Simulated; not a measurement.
**WSi$_{2}$: geometry relaxation (part 1 of 2)**

WSi$_{2}$ (slab, 6 atoms in the cell), computed with DFT PBE, scalar-relativistic, plane waves, PAW, PAW set soft_1, no spin polarisation.

The structure derives from an entry of the Crystallography Open Database. The input holds or restrains some coordinates.

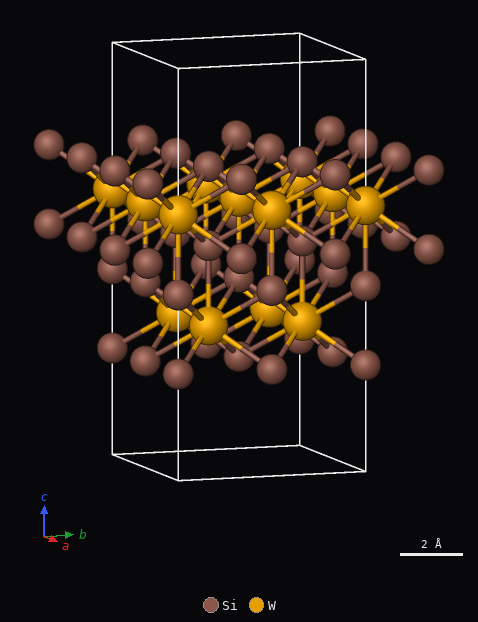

Figure 1. The structure as given in the input (ball-and-stick view of the 2 × 2 repeat of the cell, with the vacuum cut short, seen slightly off an axis; bonded neighbours outside the cell are drawn too). An atom can appear more than once, as a periodic image.

**Results in brief**

| quantity | value |
| --- | --- |
| outcome | converged under the restraints of the input |
| electrons treated | 44 |
| free energy | −23313.9444 eV |
| work function, top face | 4.54 eV |
| work function, bottom face | 4.58 eV |
| Fermi energy | 3.436 eV |
| gap on the k-point mesh | none (metallic) |
| final volume | 214.16 Å³ |
| work function (upper face) | 4.54 eV |
| largest force (length of the vector) at the end, held atoms and coordinates included | 0.229 eV/Å |
| hardware | 1 thread of Arm Neoverse V1, 24 GiB of memory available, shared host |
| wall time | 37 s |
| peak memory | 0.4 GiB |

**Notes**

Spin–orbit coupling is left out, which matters for W.

**The input**
```yaml
crystal:
  lattice:
    - [3.2292919641, 0.0, 0.0]
    - [0.0, 3.2292919641, 0.0]
    - [0.0, 0.0, 20.5365235649]
  atoms:
    - { symbol: Si, position: [0.0, 0.0, 0.3408561326] }
    - { symbol: W, position: [0.5, 0.5, 0.4042288114] }
    - { symbol: Si, position: [0.0, 0.0, 0.4676014901] }
    - { symbol: Si, position: [0.5, 0.5, 0.5323985099] }
    - { symbol: W, position: [0.0, 0.0, 0.5957711886] }
    - { symbol: Si, position: [0.5, 0.5, 0.6591438674] }
basis:
  ecutwfc: 420
kpoints:
  mp_grid: { grid: [9, 9, 1] }
hamiltonian:
  xc: pbe
  pseudopotentials: { kind: paw, paw: { folder: soft_1 } }
scf:
  occupations: { method: gaussian, width: 0.1 }
output:
  forces: true
  eigenvalues: true
relax:
  adjacent_minimum: "off"
  f_tol: 0.03
  max_steps: 50
  constraints: [{ sites: [0, 1, 2] }]
efield:
  axis: 3
  dipole_correction: true
  ramp_width: 0.04
```

Launched with:
```bash
dft run input.yaml --threads 1 --pin off --max-ram 3072MiB --backend cpu --events-out ev --progress --plain --runs-dir out
```

**Output**
```
Engine: dft, aarch64-unknown-linux-gnu
Pseudopotentials: kind: paw
Pseudopotential: Si, paw, valence charge 4, recommended cutoff 420 eV (normal), [file]
Pseudopotential: W, paw, valence charge 14, recommended cutoff 420 eV (normal), [file]
Functional definition: PBE
  parameter kappa = 0.804
  parameter beta = 0.06672455060314922
  exchange = pbe_x(kappa = kappa, mu = beta*pi^2/3)
  correlation = pbe_c(beta = beta)
Crystal: 6 atoms, lattice volume = 214.162 Å³
Basis set: ecut = 420 eV, 4229 PW (Γ), exchange–correlation on 48×48×288 points (8 copies of the dense FFT grid, shifted against one another)
Bands: 28, of which v1, the nominal top of the filled ones, is band 22 counted from 1 (21 counted from 0)
Symmetry: 8 space group operations
k-points: 15 of 81
Non-local potential: Si, projectors of the file, l = 0: 2, l = 1: 2, l = 2: 1
Non-local potential: W, projectors of the file, l = 0: 3, l = 1: 2, l = 2: 2, l = 3: 1
PAW form: soft (Blöchl's): semilocal exchange-correlation on the pseudo side does not see the compensation charge
PAW one-centre angular grid: Si, 110 points (default); XC on 64 Gauss nodes
PAW one-centre angular grid: W, 590 points (default); XC on 64 Gauss nodes
Initial density: superposition of atomic densities (neutral atoms: chi_scale 0, normalization atom)
Initial wavefunctions: pseudopotential atomic-orbital guess
Functional: x = pbe(κ = 0.804, μ = 0.2195149727645171), c = pbe(β = 0.06672455060314922)
SCF iter   1: F=—  HF=-23315.495169 eV  |F-HF|=—  |Δ(HF+E_count)|=         —  Δρ=3.02e-2  dr2=1.20e1  ethr=3.10e-3  p=0.000 e·Å  D=5.88e-14 V/Å  ΔV_dip=-0.00 eV  dr2_dipole=1.94e-9  V_vac-E_F(+/−)=6.90/6.90 eV  ⟨swp⟩=11.6  Hψ=2770  notcnv=0
efield: sawtooth ramp at fractional position 0.9800 (placed from the atoms, in the widest stretch of the axis that holds none; the zero of the levels goes with the place), width 0.0400; the density the first Hamiltonian is built on has a dipole p = 0.000 e·Å; the dipole correction subtracts the counter field D = 5.88e-14 V/Å, which shifts the + side's vacuum level by -0.00 eV against the − side's; the planar-averaged density in the ramp window peaks in size at 7.5e-7 e/Å³
preconditioner: auto → LDOS  [metal: Δε(μ)=0.150 eV  Ē_g=6.782 eV  σ=0.100 eV  W_gap=0.50  n_scr=32 (ndim 8)  ℏωp=13.4 eV  f_vac=0.492  D(μ)=0.91/eV (n_scr^D=4)  β→1.0]
SCF iter   2: F=—  HF=-23318.379105 eV  |F-HF|=—  |Δ(HF+E_count)|=    2.88e0  Δρ=3.96e-2  dr2=5.64e1  ethr=3.10e-3  p=0.000 e·Å  D=6.58e-6 V/Å  ΔV_dip=-0.00 eV  dr2_dipole=2.45e-7  V_vac-E_F(+/−)=1.35/1.35 eV  ⟨swp⟩=8.1  Hψ=1459  notcnv=0  defer=15  recentre
SCF iter   3: F=—  HF=-23314.129794 eV  |F-HF|=—  |Δ(HF+E_count)|=    4.25e0  Δρ=1.27e-2  dr2=1.91e0  ethr=3.10e-3  p=-0.000 e·Å  D=-6.76e-6 V/Å  ΔV_dip=0.00 eV  dr2_dipole=4.76e-8  V_vac-E_F(+/−)=5.71/5.71 eV  ⟨swp⟩=6.1  Hψ=1479  notcnv=0  defer=17
SCF iter   4: F=—  HF=-23313.931465 eV  |F-HF|=—  |Δ(HF+E_count)|=   1.98e-1  Δρ=4.23e-3  dr2=1.41e-1  ethr=3.10e-3  p=-0.000 e·Å  D=-3.02e-5 V/Å  ΔV_dip=0.00 eV  dr2_dipole=9.18e-7  V_vac-E_F(+/−)=4.67/4.67 eV  ⟨swp⟩=3.1  Hψ=746  notcnv=0  defer=18
SCF iter   5: F=—  HF=-23313.918999 eV  |F-HF|=—  |Δ(HF+E_count)|=   1.25e-2  Δρ=1.26e-3  dr2=2.28e-2  ethr=3.22e-4  p=0.000 e·Å  D=3.49e-5 V/Å  ΔV_dip=-0.00 eV  dr2_dipole=4.33e-7  V_vac-E_F(+/−)=4.55/4.55 eV  ⟨swp⟩=2.8  Hψ=678  notcnv=0  defer=17
SCF iter   6: F=—  HF=-23313.918112 eV  |F-HF|=—  |Δ(HF+E_count)|=   8.88e-4  Δρ=2.90e-4  dr2=1.60e-4  ethr=5.19e-5  p=0.000 e·Å  D=1.38e-5 V/Å  ΔV_dip=-0.00 eV  dr2_dipole=4.07e-8  V_vac-E_F(+/−)=4.57/4.57 eV  ⟨swp⟩=2.2  Hψ=528  notcnv=0  defer=17
SCF iter   7: F=—  HF=-23313.918526 eV  |F-HF|=—  |Δ(HF+E_count)|=   4.14e-4  Δρ=7.67e-5  dr2=2.60e-5  ethr=3.63e-7  p=0.000 e·Å  D=2.29e-6 V/Å  ΔV_dip=-0.00 eV  dr2_dipole=2.65e-9  V_vac-E_F(+/−)=4.60/4.60 eV  ⟨swp⟩=3.7  Hψ=990  notcnv=0  defer=17
SCF iter   8: F=-23313.918531 eV  HF=-23313.918534 eV  |F-HF|=3.31e-6  |Δ(HF+E_count)|=   8.23e-6  Δρ=3.35e-5  dr2=5.99e-6  ethr=5.11e-8  p=0.000 e·Å  D=6.39e-7 V/Å  ΔV_dip=-0.00 eV  dr2_dipole=3.14e-9  V_vac-E_F(+/−)=4.60/4.60 eV  ⟨swp⟩=16.3  Hψ=2505  notcnv=0
SCF 1 converged in 8 iterations: F = -23313.918531 eV  dr2 = 5.99e-6
  greatest PAW one-centre occupation: 0.999 electrons in one spin orbital (limit 2), on the W atom at site 1 (counted from 0), in its partial waves of l = 0
relax step   1: F+E_penalty+E_count = -23313.91853098 eV  Δ(F+E_penalty+E_count) = +0.000e0 eV  max|allowed force component| = 3.911e-1 eV/Å  Δτ_max = 0.0000 Å  (8 SCF iters, dr2 threshold 2.25e-5 eV, accepted)
Initial density: handed on by an earlier stage of this run
Initial wavefunctions: those handed on with the density
iter 1 solved again at ethr=5.99e-4 eV; its pass at ethr=3.10e-3 eV (dr2=2.64e-1 eV) is discarded
SCF iter   1: F=—  HF=-23313.965819 eV  |F-HF|=—  |Δ(HF+E_count)|=         —  Δρ=4.58e-3  dr2=2.55e-1  ethr=5.99e-4  p=0.000 e·Å  D=1.20e-6 V/Å  ΔV_dip=-0.00 eV  dr2_dipole=3.05e-2  V_vac-E_F(+/−)=4.64/4.64 eV  ⟨swp⟩=1.9  Hψ=1697  notcnv=0  defer=16
efield: sawtooth ramp at fractional position 0.9800 (handed on by an earlier solve), width 0.0400; the density the first Hamiltonian is built on has a dipole p = 0.000 e·Å; the dipole correction subtracts the counter field D = 1.20e-6 V/Å, which shifts the + side's vacuum level by -0.00 eV against the − side's; the planar-averaged density in the ramp window peaks in size at 1.6e-6 e/Å³
preconditioner: auto → LDOS  [metal: Δε(μ)=0.026 eV  Ē_g=6.576 eV  σ=0.100 eV  W_gap=0.14  n_scr=32 (ndim 8)  ℏωp=13.4 eV  f_vac=0.509  D(μ)=4.69/eV (n_scr^D=24)  β→1.0]
SCF iter   2: F=—  HF=-23313.944024 eV  |F-HF|=—  |Δ(HF+E_count)|=   2.18e-2  Δρ=1.59e-3  dr2=1.41e-2  ethr=5.80e-4  p=0.001 e·Å  D=1.10e-3 V/Å  ΔV_dip=-0.02 eV  dr2_dipole=2.28e-4  V_vac-E_F(+/−)=4.58/4.60 eV  ⟨swp⟩=2.1  Hψ=625  notcnv=0  defer=16
SCF iter   3: F=—  HF=-23313.941964 eV  |F-HF|=—  |Δ(HF+E_count)|=   2.06e-3  Δρ=6.71e-4  dr2=4.20e-3  ethr=3.20e-5  p=0.001 e·Å  D=9.15e-4 V/Å  ΔV_dip=-0.02 eV  dr2_dipole=1.00e-5  V_vac-E_F(+/−)=4.57/4.59 eV  ⟨swp⟩=3.1  Hψ=821  notcnv=0  defer=16
SCF iter   4: F=—  HF=-23313.941475 eV  |F-HF|=—  |Δ(HF+E_count)|=   4.89e-4  Δρ=1.77e-4  dr2=3.71e-4  ethr=9.55e-6  p=0.001 e·Å  D=7.11e-4 V/Å  ΔV_dip=-0.01 eV  dr2_dipole=4.64e-6  V_vac-E_F(+/−)=4.57/4.59 eV  ⟨swp⟩=2.5  Hψ=648  notcnv=0  defer=17
SCF iter   5: F=—  HF=-23313.941456 eV  |F-HF|=—  |Δ(HF+E_count)|=   1.91e-5  Δρ=4.41e-5  dr2=2.14e-5  ethr=8.44e-7  p=0.001 e·Å  D=6.00e-4 V/Å  ΔV_dip=-0.01 eV  dr2_dipole=9.59e-7  V_vac-E_F(+/−)=4.57/4.58 eV  ⟨swp⟩=2.1  Hψ=594  notcnv=0  defer=17
iter 6 did not close the SCF: its close was put off until two iterations running show no level that it waits for move by more than its bar (scf_convergence_deferred on its scf_iter line)
SCF iter   6: F=-23313.941458 eV  HF=-23313.941458 eV  |F-HF|=1.60e-7  |Δ(HF+E_count)|=   2.03e-6  Δρ=1.28e-5  dr2=6.88e-7  ethr=2.17e-8  p=0.001 e·Å  D=4.88e-4 V/Å  ΔV_dip=-0.01 eV  dr2_dipole=2.64e-8  V_vac-E_F(+/−)=4.57/4.58 eV  ⟨swp⟩=13.9  Hψ=2364  notcnv=0
SCF iter   7: F=-23313.941459 eV  HF=-23313.941459 eV  |F-HF|=4.90e-8  |Δ(HF+E_count)|=   1.58e-7  Δρ=3.56e-6  dr2=3.70e-8  ethr=1.56e-9  p=0.001 e·Å  D=4.69e-4 V/Å  ΔV_dip=-0.01 eV  dr2_dipole=1.38e-9  V_vac-E_F(+/−)=4.57/4.58 eV  ⟨swp⟩=2.6  Hψ=1421  notcnv=0
SCF 2 converged in 7 iterations: F = -23313.941459 eV  dr2 = 3.70e-8
relax step   2: F+E_penalty+E_count = -23313.94145857 eV  Δ(F+E_penalty+E_count) = -2.293e-2 eV  max|allowed force component| = 2.794e-1 eV/Å  Δτ_max = 0.0922 Å  (7 SCF iters, dr2 threshold 9.56e-6 eV, accepted)
SCF iter   1: F=—  HF=-23313.944762 eV  |F-HF|=—  |Δ(HF+E_count)|=         —  Δρ=8.30e-4  dr2=5.23e-3  ethr=7.79e-5  p=0.001 e·Å  D=4.69e-4 V/Å  ΔV_dip=-0.01 eV  dr2_dipole=3.55e-5  V_vac-E_F(+/−)=4.57/4.58 eV  ⟨swp⟩=2.0  Hψ=863  notcnv=0  defer=12
efield: sawtooth ramp at fractional position 0.9800 (handed on by an earlier solve), width 0.0400; the density the first Hamiltonian is built on has a dipole p = 0.001 e·Å; the dipole correction subtracts the counter field D = 4.69e-4 V/Å, which shifts the + side's vacuum level by -0.01 eV against the − side's; the planar-averaged density in the ramp window peaks in size at 1.5e-6 e/Å³
preconditioner: auto → LDOS  [metal: Δε(μ)=0.046 eV  Ē_g=6.552 eV  σ=0.100 eV  W_gap=0.25  n_scr=32 (ndim 8)  ℏωp=13.4 eV  f_vac=0.509  D(μ)=4.43/eV (n_scr^D=12)  β→1.0]
SCF iter   2: F=—  HF=-23313.944061 eV  |F-HF|=—  |Δ(HF+E_count)|=   7.01e-4  Δρ=4.08e-4  dr2=9.83e-4  ethr=1.19e-5  p=0.002 e·Å  D=1.30e-3 V/Å  ΔV_dip=-0.03 eV  dr2_dipole=2.32e-5  V_vac-E_F(+/−)=4.56/4.58 eV  ⟨swp⟩=2.5  Hψ=814  notcnv=0  defer=13
SCF iter   3: F=—  HF=-23313.944112 eV  |F-HF|=—  |Δ(HF+E_count)|=   5.11e-5  Δρ=1.08e-4  dr2=7.66e-5  ethr=2.23e-6  p=0.001 e·Å  D=1.14e-3 V/Å  ΔV_dip=-0.02 eV  dr2_dipole=2.32e-6  V_vac-E_F(+/−)=4.56/4.58 eV  ⟨swp⟩=2.3  Hψ=704  notcnv=0  defer=13
SCF iter   4: F=-23313.944099 eV  HF=-23313.944099 eV  |F-HF|=8.10e-8  |Δ(HF+E_count)|=   1.37e-5  Δρ=2.12e-5  dr2=1.65e-6  ethr=1.11e-8  p=0.001 e·Å  D=1.23e-3 V/Å  ΔV_dip=-0.03 eV  dr2_dipole=8.73e-8  V_vac-E_F(+/−)=4.56/4.58 eV  ⟨swp⟩=10.9  Hψ=2588  notcnv=0
SCF 3 converged in 4 iterations: F = -23313.944099 eV  dr2 = 1.65e-6
relax step   3: F+E_penalty+E_count = -23313.94409868 eV  Δ(F+E_penalty+E_count) = -2.640e-3 eV  max|allowed force component| = 6.342e-2 eV/Å  Δτ_max = 0.0157 Å  (4 SCF iters, dr2 threshold 4.88e-6 eV, accepted)
```
